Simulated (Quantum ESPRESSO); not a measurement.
## A series of single points on Cs2AgBiBr6

System: Cs2AgBiBr6 (Fm-3m, 10 atoms in the cell).
Method: Kohn-Sham DFT of a periodic cell, LDA, PseudoDojo 0.4.1 SR LDA standard, no spin polarisation (Quantum ESPRESSO 7.5).

The 7 runs differ only in the geometry, by an even scaling of the cell at fixed fractional positions. The structure derives from an entry of the Crystallography Open Database.

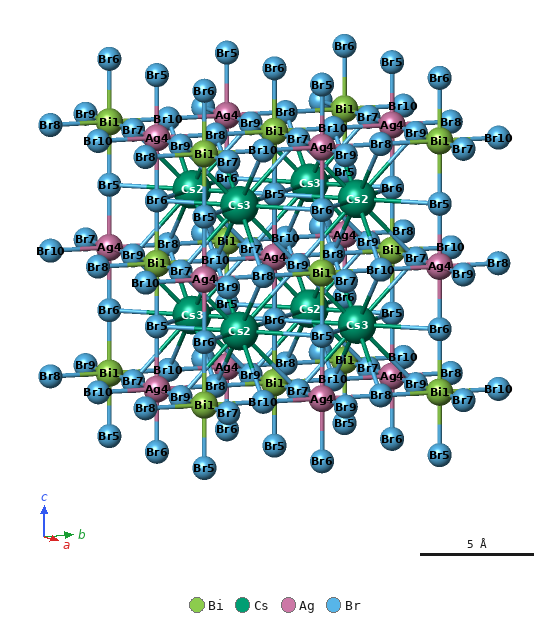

Figure 1. The structure of run 4 (ball-and-stick view of the cell 4 times as large as that of the calculation, set on its symmetry axes, seen slightly off an axis; bonded neighbours outside the cell are drawn too; atoms are numbered from 1 in the order of the input). An atom can appear more than once, as a periodic image.

### Input of run 4
```
&CONTROL
  calculation = 'scf'
  prefix = 'pwscf'
  outdir = './tmp'
  pseudo_dir = './pseudo'
  tstress = .true.
  disk_io = 'nowf'
/
&SYSTEM
  ibrav = 0
  nat = 10
  ntyp = 4
  ecutwfc = 86
  nbnd = 61
  occupations = 'smearing'
  smearing = 'fd'
  degauss = 0.00367493
/
&ELECTRONS
  conv_thr = 2d-09
  electron_maxstep = 120
  mixing_beta = 0.5
/
ATOMIC_SPECIES
Bi   208.9804 Bi.upf
Cs   132.9055 Cs.upf
Ag   107.8682 Ag.upf
Br    79.9040 Br.upf
CELL_PARAMETERS angstrom
   0.0000000000    5.6161000000    5.6161000000
   5.6161000000    0.0000000000    5.6161000000
   5.6161000000    5.6161000000    0.0000000000
ATOMIC_POSITIONS crystal
Bi     0.0000000000    0.0000000000    0.0000000000
Cs     0.7500000000    0.7500000000    0.7500000000
Cs     0.2500000000    0.2500000000    0.2500000000
Ag     0.5000000000    0.5000000000    0.5000000000
Br     0.7494500000    0.7494500000    0.2505500000
Br     0.2505500000    0.2505500000    0.7494500000
Br     0.7494500000    0.2505500000    0.2505500000
Br     0.7494500000    0.2505500000    0.7494500000
Br     0.2505500000    0.7494500000    0.7494500000
Br     0.2505500000    0.7494500000    0.2505500000
K_POINTS automatic
3 3 3 0 0 0
```

Command:
```bash
OMP_NUM_THREADS=1 mpirun -n 2 pw.x -nk 2 -in pw.in > pw.out
```

Run 6 differs from it as follows:
```diff
-   0.0000000000    5.6161000000    5.6161000000
-   5.6161000000    0.0000000000    5.6161000000
-   5.6161000000    5.6161000000    0.0000000000
+   0.0000000000    5.6900045278    5.6900045278
+   5.6900045278    0.0000000000    5.6900045278
+   5.6900045278    5.6900045278    0.0000000000
```

### Results, with one run withheld

```tsv
run	volume per atom (Å³)	free energy per atom, from the lowest run given (meV)	pressure (GPa)	gap on the mesh (eV)
1	33.301	0.26	0.41	1.74
2	34.010	0.00	−0.29	1.75
3	34.718	2.64	−0.90	1.76
4	35.427	7.84	−1.44	1.76
5	36.136	15.30	−1.92	1.76
6	36.844	?	?	?
7	37.553	35.93	−2.71	1.77
```

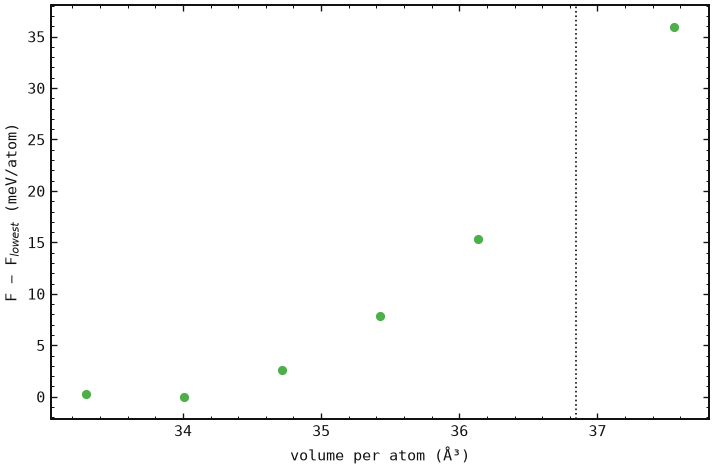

Figure 2. Free energy per atom of the runs given; the dotted line marks run 6.

What should run 6 give?

A cubic polynomial in V^(−2/3) (the Birch–Murnaghan form), fitted to the 6 runs given, misses them by under 0.01 meV per atom. With x = V^(−2/3) − 0.09320 Å⁻², it reads F = 5.4932 − 4357.3 x + 8.128e+05 x² + 4.3367e+06 x³ (meV per atom). At run 6 it gives 24.73 meV per atom, and the run itself gives 24.74. The slope of the fit gives a pressure −dF/dV of −2.34 GPa there, and the run prints −2.34 GPa. The fit has its minimum at 33.712 Å³ per atom, where V d²F/dV² gives 32.9 GPa. Cell shape and fractional positions are held, so this is the stiffness under even scaling; the relaxed bulk modulus wasn't computed.

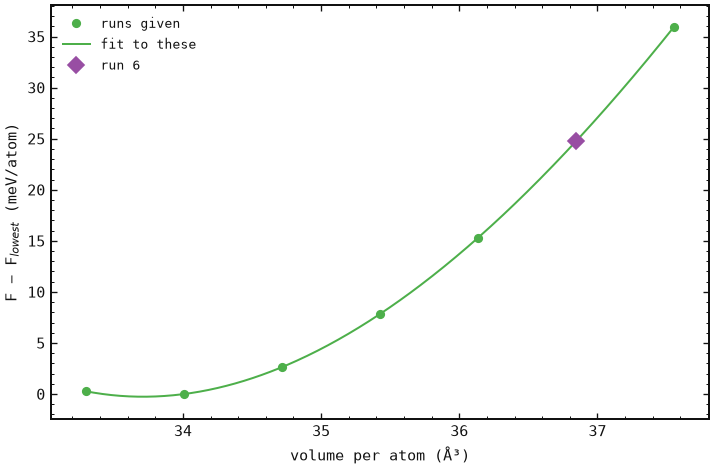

Figure 3. The fit and the withheld run.

### Some lines of the output (run 6)
```
[...]
     total energy              =    -757.66691417 Ry
     total energy              =    -757.74222990 Ry
     total energy              =    -757.75277685 Ry
     total energy              =    -757.75409289 Ry
     total energy              =    -757.75442353 Ry
     total energy              =    -757.75444476 Ry
     total energy              =    -757.75444842 Ry
     total energy              =    -757.75444851 Ry
     total energy              =    -757.75444852 Ry
     the Fermi energy is     4.1450 ev
!    total energy              =    -757.75444852 Ry
     The total energy is F=E-TS. E is the sum of the following terms:
     Computing stress (Cartesian axis) and pressure
          total   stress  (Ry/bohr**3)                   (kbar)     P=      -23.44
```

Notes: Spin–orbit coupling is left out, which matters for Bi.

Time and hardware: 7 timed runs behind this (LDA single point; inputs of 10 atoms) took 37 to 65 s of wall time each (median 39 s), on 2 MPI ranks of AMD EPYC 9R45 (Zen 5). The hosts were shared with other jobs.
